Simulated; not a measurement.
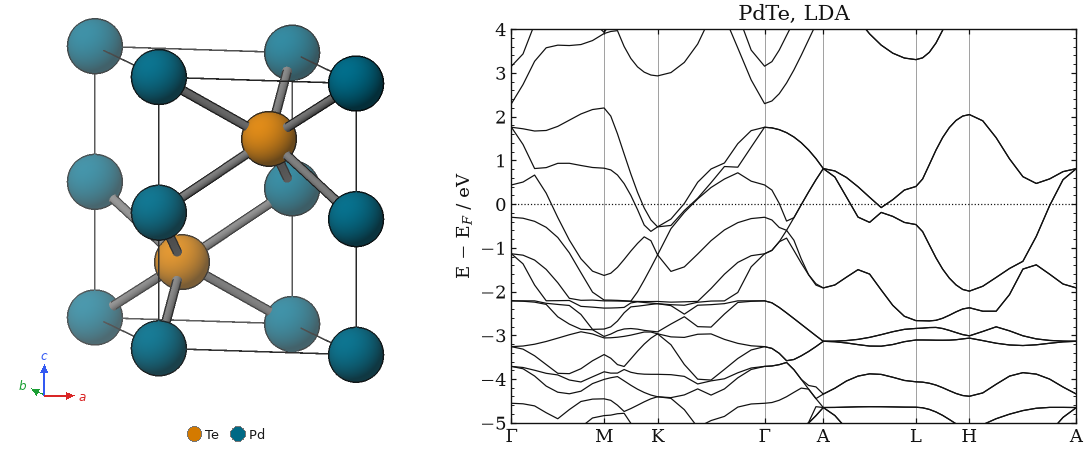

Band structure of NiAs-type PdTe, space group P6_3/mmc, 4 atoms in the cell (a = 4.152 Å, c = 5.672 Å (hexagonal axes)), beside the structure. Level of theory: LDA, all-electron LAPW, no spin polarisation, no spin-orbit coupling, 7×7×5 k mesh, Fermi-Dirac smearing of 0.05 eV. Energies are counted from the Fermi level. The path runs straight from each named point to the next.

A metal: bands cross the Fermi level along this path. At M the nearest levels lie 1.63 eV below and 0.82 eV above the Fermi level.

Spin-orbit coupling is left out, which matters for Te. The cell is at −3 GPa in this functional. Bands are joined in order of energy, so crossings between the computed points show as kinks or gaps.

Run time: a run of the LDA band structure behind this (4 atoms in its input) took 28 s on 2 threads of Arm Neoverse V1, with a peak memory of 0.46 GiB. The host was shared, and the program was a development build.
